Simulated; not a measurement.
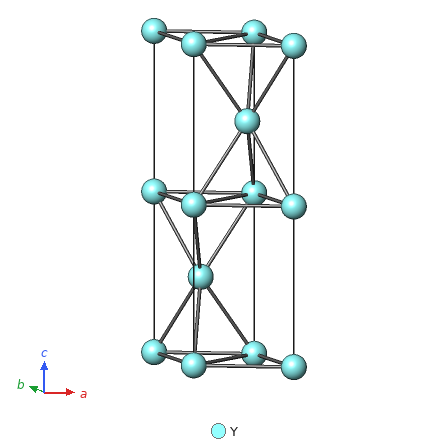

System: Y, space group P6_3/mmc (No. 194). The picture shows the conventional cell.

The given structure:
```
CELL_PARAMETERS angstrom
3.59820 0.00000 0.00000
-1.79910 3.11620 0.00000
0.00000 0.00000 11.58360
ATOMIC_POSITIONS crystal
Y 0.00000 0.00000 0.00000
Y 0.33333 0.66667 0.25000
Y 0.00000 0.00000 0.50000
Y 0.66667 0.33333 0.75000
```

Method: elements put in turn on all sites of one element of the given relaxed cell, each crystal relaxed again keeping its symmetry; energy over elements is per atom, over the elements' standard states; plane waves with PAW datasets, Γ-centred k mesh; energies extrapolated to zero smearing. Level: PBE, no spin polarisation.

- wave cutoff: 420 eV

Describe the result: the formation energies of the crystals made by putting other elements on the sites of Y. The cases: Al; Ga; In.

The lowest is In, at 0.0011 eV/atom; the next, Al, is 0.0126 eV/atom higher.

| element in place of Y | formation energy (eV/atom) | volume per atom (Å³) |
| --- | --- | --- |
| Al | 0.0137 | 16.55 |
| Ga | 0.0236 | 18.98 |
| In | 0.0011 | 27.51 |

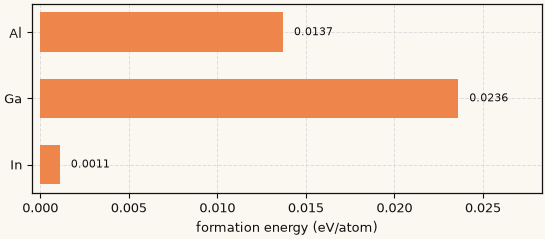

Run times: 4 timed runs behind this (PBE cell relaxation; inputs of 4 atoms) needed 19 to 99 s of wall time each, on one thread of Arm Neoverse V1 or Intel Xeon 6975P-C (Granite Rapids). Launch command: `dft run input.yaml --threads 1 --pin off --max-ram 2560MiB --backend cpu --events-out ev --progress --plain --runs-dir out`. The hosts were shared, and the program was a development build.
